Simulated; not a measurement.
# Two runs on TiAl

System: TiAl (I4mm, 8 atoms in the cell).
Method of run 1: DFT PBEsol, scalar-relativistic, plane waves, PAW, no spin polarisation.

The structure derives from a Materials Project entry. Text and figures count atoms from 1; the logs count them from 0 in places.

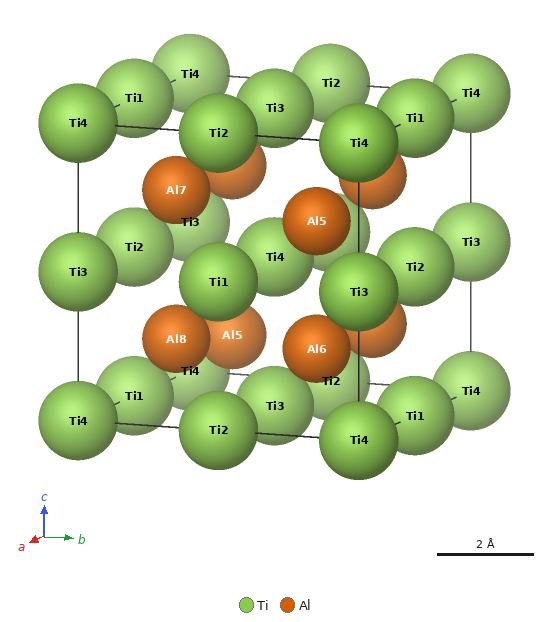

**Figure 1.** The input geometry (spheres-only view of the cell 2 times as large as that of the calculation, set on its symmetry axes, seen slightly off an axis; atoms are numbered from 1 in the order of the input).

**The input, run 1**
```yaml
crystal:
  lattice:
    - [-3.1564740774, 3.1564740774, 3.1564740774]
    - [3.1564740774, -3.1564740774, 3.1564740774]
    - [3.1564740774, 3.1564740774, -3.1564740774]
  atoms:
    - { symbol: Ti, position: [0.0, 0.5, 0.5] }
    - { symbol: Ti, position: [0.5, 0.0, 0.5] }
    - { symbol: Ti, position: [0.5, 0.5, 0.0] }
    - { symbol: Ti, position: [0.0, 0.0, 0.0] }
    - { symbol: Al, position: [0.4287179319, 0.4287179319, 0.5] }
    - { symbol: Al, position: [0.0, 0.0, 0.5] }
    - { symbol: Al, position: [0.0, 0.5, 0.0] }
    - { symbol: Al, position: [0.5, 0.0, 0.0] }
basis:
  ecutwfc: 420
kpoints:
  mp_grid: { grid: [14, 14, 14] }
hamiltonian:
  xc: pbesol
scf:
  occupations: { method: gaussian, width: 0.15 }
output:
  forces: true
  stress: true
  eigenvalues: true
```

Command:
```bash
dft run input.yaml --threads 1 --pin off --max-ram 2560MiB --backend cpu --events-out ev --progress --plain --runs-dir out
```

Hardware: 1 thread of AMD EPYC (Zen 5), 32 GiB of memory available, shared host.

**Output, shortened to warnings, some set-up lines, iterations and results (run 1)**
```
Basis set: ecut = 420 eV, 2491 PW (Γ), exchange–correlation on 80×80×80 points (8 copies of the dense FFT grid, shifted against one another)
Symmetry: 8 space group operations
k-points: 244 of 2744 (time reversal used)
Initial density: superposition of atomic densities (neutral atoms: chi_scale 0, normalization atom), corrected by the library's trained network
[...]
SCF iter   1: F=—  HF=-11995.326325 eV  |F-HF|=—  |Δ(HF+E_count)|=         —  Δρ=6.01e-3  dr2=6.27e-2  ethr=1.77e-3  ⟨swp⟩=5.5  Hψ=37720  notcnv=0
SCF iter   2: F=—  HF=-11995.313792 eV  |F-HF|=—  |Δ(HF+E_count)|=   1.25e-2  Δρ=3.22e-3  dr2=1.86e-2  ethr=1.04e-4  ⟨swp⟩=1.5  Hψ=11403  notcnv=0
SCF iter   3: F=—  HF=-11995.308780 eV  |F-HF|=—  |Δ(HF+E_count)|=   5.01e-3  Δρ=6.42e-4  dr2=9.09e-4  ethr=3.10e-5  ⟨swp⟩=2.0  Hψ=12440  notcnv=0
SCF iter   4: F=—  HF=-11995.308527 eV  |F-HF|=—  |Δ(HF+E_count)|=   2.53e-4  Δρ=2.33e-4  dr2=5.85e-5  ethr=1.52e-6  ⟨swp⟩=2.0  Hψ=12831  notcnv=0
SCF iter   5: F=—  HF=-11995.308519 eV  |F-HF|=—  |Δ(HF+E_count)|=   8.44e-6  Δρ=5.60e-5  dr2=5.18e-6  ethr=9.75e-8  ⟨swp⟩=3.0  Hψ=17946  notcnv=0
SCF iter   6: F=—  HF=-11995.308517 eV  |F-HF|=—  |Δ(HF+E_count)|=   1.95e-6  Δρ=1.09e-5  dr2=1.55e-7  ethr=8.63e-9  ⟨swp⟩=2.0  Hψ=12055  notcnv=0
SCF iter   7: F=-11995.308517 eV  HF=-11995.308517 eV  |F-HF|=2.89e-9  |Δ(HF+E_count)|=   4.84e-8  Δρ=2.07e-6  dr2=5.25e-9  ethr=1.67e-10  ⟨swp⟩=6.6  Hψ=34237  notcnv=0
SCF 1 converged in 7 iterations: F = -11995.308517 eV  dr2 = 5.25e-9
SCF converged after 7 iterations
Free energy (F): -11995.308517 eV
Harris-Foulkes:  -11995.308517 eV  (|F-HF|=2.89e-9)
Internal energy: -11995.206521 eV  (E = F + TS)
E sigma→0 (E₀):  -11995.257519 eV
Entropy (-TS):   -0.101996 eV (-12.750 meV/atom)
Fermi energy:    11.579005 eV
--- Per-component energies (eV) ---
  E_band       = -634.415245
  E_kinetic    = 1191.095094
  E_local      = -4060.134917  (includes V_loc(G=0)·N_el)
  E_nonlocal   = 83.793996
  E_hartree    = 1729.584486
  E_xc         = -548.245710
  E_vxc        = -607.574128  (∫ρ·V_xc dr)
  E_paw        = -5912.332405  (= ΣΔE_a)
  E_vpaw       = -700.767901  (= ΣTr[D̂ρ^β])
  E_aug_tail   = 0.000437  (compensation charges beyond the density's cutoff)
  E_ewald      = -4479.601595
  E_core_change = 0.634093  (= ΣΔE_core)
  E_smearing   = -0.101996  (= −TS)
  E_closure    = -0.000000  (closes the sum)
  Σ components = -11995.308517   (vs F -11995.308517, Δ=0.00e0)
--- Forces (eV/Å), atoms counted from 1 ---
  atom   1  Ti     0.92803427    -0.92803427    -0.64715195
  atom   2  Ti    -0.92803427     0.92803427    -0.64715195
  atom   3  Ti     0.92803427     0.92803427    -0.64715195
  atom   4  Ti    -0.92803427    -0.92803427    -0.64715195
  atom   5  Al     0.00000000    -0.00000000     2.93736180
  atom   6  Al    -0.00000000     0.00000000    -0.06912295
  atom   7  Al    -0.00000000     0.00000000    -0.13981116
  atom   8  Al     0.00000000     0.00000000    -0.13981116
  max |Σ_I F_I| component: 8.75e-6 eV/Å
--- Stress (GPa, compression-positive) ---
        3.236719      -0.000000       0.000000
       -0.000000       3.236719      -0.000000
        0.000000       0.000000       0.568295
  P = ⅓ Tr σ = 2.3472 GPa (23.472 kbar)
```

The input of run 2 differs as follows (lines with − go, lines with + come):
```diff
-    - { symbol: Al, position: [0.4287179319, 0.4287179319, 0.5] }
+    - { symbol: Al, position: [0.5594017234, 0.5594017234, 0.5] }
```

Predict how the results change.

With the same functional and potentials, run 2 lies 25.4 meV per atom lower. The pressure goes from 2.35 to 1.64 GPa. The largest force goes from 2.937 to 2.486 eV/Å. The number of SCF iterations is the same.

**Output, shortened to warnings, some set-up lines, iterations and results (run 2)**
```
Basis set: ecut = 420 eV, 2491 PW (Γ), exchange–correlation on 80×80×80 points (8 copies of the dense FFT grid, shifted against one another)
Symmetry: 8 space group operations
k-points: 244 of 2744 (time reversal used)
Initial density: superposition of atomic densities (neutral atoms: chi_scale 0, normalization atom), corrected by the library's trained network
[...]
SCF iter   1: F=—  HF=-11995.527969 eV  |F-HF|=—  |Δ(HF+E_count)|=         —  Δρ=5.58e-3  dr2=5.69e-2  ethr=1.77e-3  ⟨swp⟩=5.5  Hψ=37720  notcnv=0
SCF iter   2: F=—  HF=-11995.516627 eV  |F-HF|=—  |Δ(HF+E_count)|=   1.13e-2  Δρ=3.04e-3  dr2=1.61e-2  ethr=9.48e-5  ⟨swp⟩=1.8  Hψ=11682  notcnv=0  defer=2
SCF iter   3: F=—  HF=-11995.512191 eV  |F-HF|=—  |Δ(HF+E_count)|=   4.44e-3  Δρ=6.79e-4  dr2=1.06e-3  ethr=2.69e-5  ⟨swp⟩=2.0  Hψ=12413  notcnv=0  defer=2
SCF iter   4: F=—  HF=-11995.511894 eV  |F-HF|=—  |Δ(HF+E_count)|=   2.97e-4  Δρ=2.22e-4  dr2=5.15e-5  ethr=1.76e-6  ⟨swp⟩=2.0  Hψ=12835  notcnv=0  defer=2
SCF iter   5: F=—  HF=-11995.511882 eV  |F-HF|=—  |Δ(HF+E_count)|=   1.19e-5  Δρ=5.09e-5  dr2=3.94e-6  ethr=8.58e-8  ⟨swp⟩=3.0  Hψ=17532  notcnv=0  defer=2
SCF iter   6: F=—  HF=-11995.511880 eV  |F-HF|=—  |Δ(HF+E_count)|=   1.60e-6  Δρ=1.07e-5  dr2=1.31e-7  ethr=6.57e-9  ⟨swp⟩=2.0  Hψ=11851  notcnv=0  defer=2
SCF iter   7: F=-11995.511880 eV  HF=-11995.511880 eV  |F-HF|=2.97e-9  |Δ(HF+E_count)|=   4.49e-8  Δρ=2.02e-6  dr2=5.31e-9  ethr=1.67e-10  ⟨swp⟩=6.6  Hψ=33142  notcnv=0
SCF 1 converged in 7 iterations: F = -11995.511880 eV  dr2 = 5.31e-9
SCF converged after 7 iterations
Free energy (F): -11995.511880 eV
Harris-Foulkes:  -11995.511880 eV  (|F-HF|=2.97e-9)
Internal energy: -11995.407471 eV  (E = F + TS)
E sigma→0 (E₀):  -11995.459676 eV
Entropy (-TS):   -0.104409 eV (-13.051 meV/atom)
Fermi energy:    11.596264 eV
--- Per-component energies (eV) ---
  E_band       = -633.969417
  E_kinetic    = 1190.484587
  E_local      = -4055.640868  (includes V_loc(G=0)·N_el)
  E_nonlocal   = 83.522890
  E_hartree    = 1727.808831
  E_xc         = -548.092080
  E_vxc        = -607.385896  (∫ρ·V_xc dr)
  E_paw        = -5912.172591  (= ΣΔE_a)
  E_vpaw       = -700.571395  (= ΣTr[D̂ρ^β])
  E_aug_tail   = 0.000436  (compensation charges beyond the density's cutoff)
  E_ewald      = -4481.952769
  E_core_change = 0.634093  (= ΣΔE_core)
  E_smearing   = -0.104409  (= −TS)
  E_closure    = -0.000000  (closes the sum)
  Σ components = -11995.511880   (vs F -11995.511880, Δ=0.00e0)
--- Forces (eV/Å), atoms counted from 1 ---
  atom   1  Ti    -0.77844928     0.77844928     0.55982550
  atom   2  Ti     0.77844928    -0.77844928     0.55982550
  atom   3  Ti    -0.77844928    -0.77844928     0.55982550
  atom   4  Ti     0.77844928     0.77844928     0.55982550
  atom   5  Al    -0.00000000    -0.00000000    -2.48583233
  atom   6  Al     0.00000000    -0.00000000     0.00505803
  atom   7  Al     0.00000000    -0.00000000     0.12073215
  atom   8  Al    -0.00000000     0.00000000     0.12073215
  max |Σ_I F_I| component: 7.97e-6 eV/Å
--- Stress (GPa, compression-positive) ---
        2.311727      -0.000000       0.000000
       -0.000000       2.311727      -0.000000
       -0.000000       0.000000       0.286797
  P = ⅓ Tr σ = 1.6368 GPa (16.368 kbar)
```

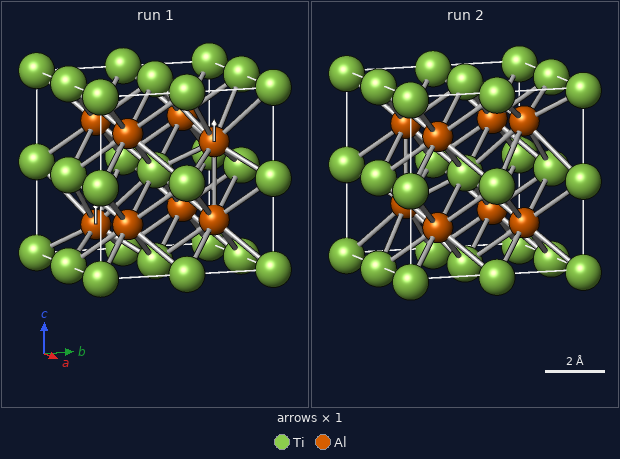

**Figure 2.** The two input geometries at one scale (ball-and-stick view of the cell 2 times as large as that of the calculation, set on its symmetry axes, seen slightly off an axis). The white arrows on the first give the shifts of the atoms relative to the cell, at true length. The largest move is that of an Al atom, 0.83 Å. Ti stays in place. The lattice vectors keep their values. Among the contacts that change: Al–Al 3.606 → 2.781 Å, Al–Al 2.706 → 3.531 Å, Al–Ti 3.016 → 2.536 Å, Al–Ti 2.501 → 2.966 Å.

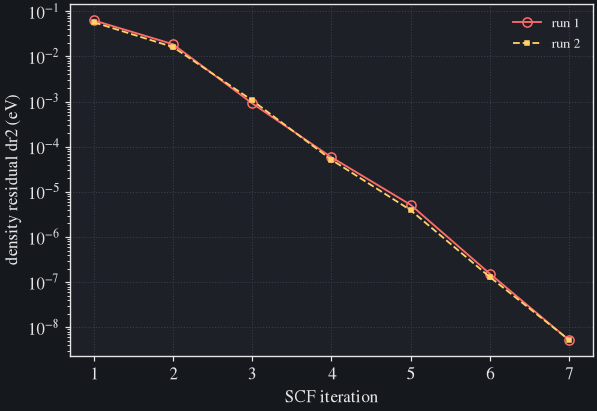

**Figure 3.** Convergence of the two runs: density residual dr2 against the SCF iteration. Run 1 takes 7 iterations in all, and run 2 takes 7.

**The two runs side by side**

```tsv
quantity	run 1	run 2
outcome	converged	converged
free energy per atom (eV)	−1499.4136	−1499.4390
energy per atom, smearing taken to zero (eV)	−1499.4072	−1499.4325
gap on the mesh (eV)	0.00	0.00
pressure (GPa)	2.35	1.64
largest force (eV/Å)	2.937	2.486
SCF iterations	7	7
irreducible k-points	244	244
plane waves at Γ	2491	2491
wall time (shared host)	39 s	40 s
```
